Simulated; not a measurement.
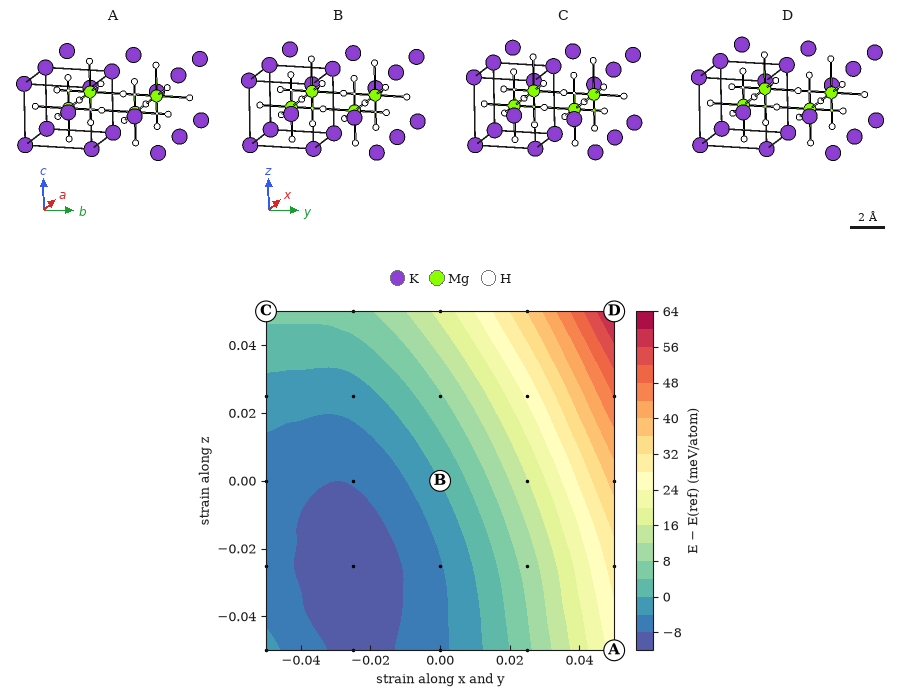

Energy scan for a crystal of KMgH$_{3}$ (Pm-3m), in which the cell is strained equally along x and y and separately along z, with the atoms kept at their fractional coordinates. x, y and z are the Cartesian axes of the input. The map is interpolated between the computed points (dots). The lettered frames are marked on it. The picture is a ball-and-stick view of the cell of the calculation, repeated 2 × 2 × 1 with one cell outlined, seen along the a axis, with a slight tilt.

Level of theory: DFT LDA, scalar-relativistic, plane waves, PAW. Set-up: plane-wave cutoff 420 eV; k-point mesh 8 × 8 × 8; occupations gaussian; smearing width 0.05 eV; no spin polarisation. Energies (free energies at the smearing named) are counted from the cell as listed in its source, which wasn't relaxed.

Question: What does the map show?

Answer: In pairs of (strain along x and y; strain along z): the lowest computed point lies at (−0.025, −0.025) (−10.3 meV/atom), the highest at (0.050, 0.050) (60.9 meV/atom). The valley is tilted: raising the in-plane strain is made harder by raising the strain along z. Over the ranges scanned the energy rises more along the first axis, the in-plane strain. The pressure runs from −6.1 GPa at (0.050, 0.050) to 3.2 GPa at (−0.050, −0.050). The frames lie at A (0.050, −0.050): 25.5 meV/atom, B (0.000, 0.000): 0.0 meV/atom, C (−0.050, 0.050): 4.9 meV/atom, D (0.050, 0.050): 60.9 meV/atom.

The computed points:

Rows: strain along x and y; columns: strain along z; values in meV/atom.

```
        −0.050  −0.025  0.000  0.025  0.050
−0.050    −2.9    −6.4   −5.8   −1.8    4.9
−0.025    −8.9   −10.3   −7.8   −2.0    6.3
 0.000    −5.0    −4.4    0.0    7.4   17.3
 0.025     7.0     9.5   15.6   24.6   36.0
 0.050    25.5    29.8   37.5   48.1   60.9
```

Cost: 25 of the runs behind this (LDA single point; inputs of 5 atoms) took 1.5 to 3.7 s of wall time each (median 3.1 s), on one thread of Arm Neoverse V1 (where recorded). Some hosts were shared, and the program was a development build.
